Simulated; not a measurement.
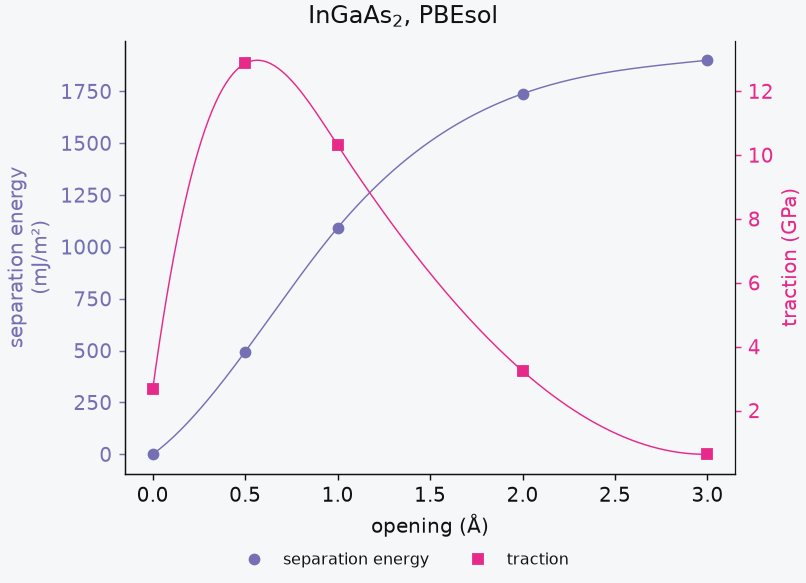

**Figure.** Separation energy and traction against opening for InGaAs₂, space group P-4m2 (No. 115).

The separation energy rises from 0.0 mJ/m² at opening 0.0 Å to 1900.2 mJ/m² at 3.0 Å. The traction goes from 2.66 GPa at opening 0.0 Å to 0.63 GPa at 3.0 Å, not monotonically, with a high of 12.87 GPa at 0.5 Å.

How it was computed, with an electronic-structure code: rigid opening of a crystal across a plane by lengthening cell vector c along the normal, one cut a cell, unrelaxed, by plane-wave density functional theory with PAW datasets, free energies less that of the undisturbed cell; scalar-relativistic. Level: PBEsol, no spin polarisation.

- wave cutoff: 420 eV
- k mesh: 7×11×5
- occupations: Gaussian
- smearing width: 0.15 eV
- k shift: (0, 0, 0) (mesh steps)
- start: as given
- height of the cut: 0 (fraction of cell vector c)

Starting cell:
```yaml
crystal:
  lattice:
    - [-4.22500, 0.00000, 5.96215]
    - [0.00000, -4.22500, 0.00000]
    - [8.45000, 0.00000, 5.96215]
  atoms:
    - { symbol: In, position: [0.33333, 0.00000, 0.87807] }
    - { symbol: In, position: [0.00000, 0.00000, 0.21140] }
    - { symbol: In, position: [0.66667, 0.00000, 0.54473] }
    - { symbol: Ga, position: [0.83333, 0.50000, 0.87807] }
    - { symbol: Ga, position: [0.50000, 0.50000, 0.21140] }
    - { symbol: Ga, position: [0.16667, 0.50000, 0.54473] }
    - { symbol: As, position: [0.34565, 0.00000, 0.13423] }
    - { symbol: As, position: [0.01232, 0.00000, 0.46756] }
    - { symbol: As, position: [0.67898, 0.00000, 0.80089] }
    - { symbol: As, position: [0.15435, 0.50000, 0.78858] }
    - { symbol: As, position: [0.82102, 0.50000, 0.12191] }
    - { symbol: As, position: [0.48768, 0.50000, 0.45524] }
```

Note: reference crystal is not relaxed.

Cost: 5 of the runs behind this (PBEsol single point; inputs of 12 atoms) needed 4.4 to 7.5 min of wall time each (median 5 min), on 2 threads of Intel Xeon at 2.5 GHz (Skylake/Cascade Lake). Launch command: `dft run input.yaml --threads 2 --pin off --max-ram 5120MiB --backend cpu --events-out ev --progress --plain --runs-dir out`. The hosts were shared, so the times are rough. The program was a development build.
